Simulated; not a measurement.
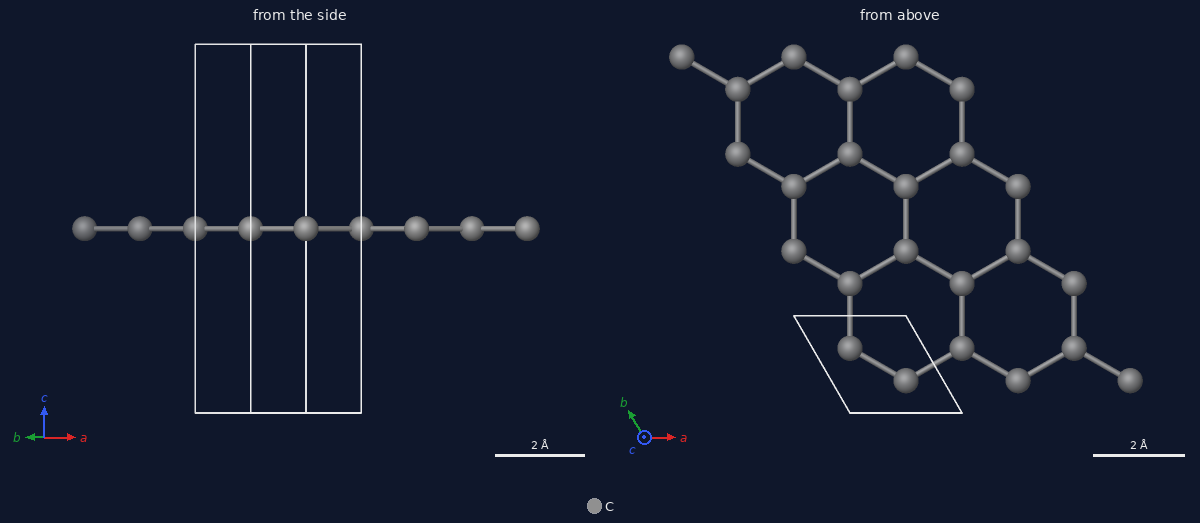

A ball-and-stick picture of a periodic sheet, seen from the side and from above. The surface normal points up in side views; the box is the simulation cell. 3×4 cells are drawn in the plane, with atoms at the edges repeated.

The cell holds 2 C.

Question: How thick is it?

Answer: About 0.0 Å from the lowest to the highest atom, with about 8 Å of vacuum to the next image.

Question: Describe the bonded network.

Answer: The neighbours of C are three C in a trigonal planar arrangement at about 1.4 Å. The contacts within bonding distance build C layers parallel to the surface.

The structure comes from a structure listed in the Materials Project. The cell was then strained or its atoms displaced on purpose. The program was used for an electronic-structure calculation on it.

At this level of theory the run's own cell isn't at rest (stretched, at -4 GPa), so its distances can differ from those at equilibrium, the more so the softer the solid.

A run of the r2SCAN single point behind this (2 atoms in its input) took 6.6 s of wall time on one thread of Intel Xeon 6975P-C (Granite Rapids), with a peak memory of 0.54 GiB. The host was shared with other jobs. The program was a development build.
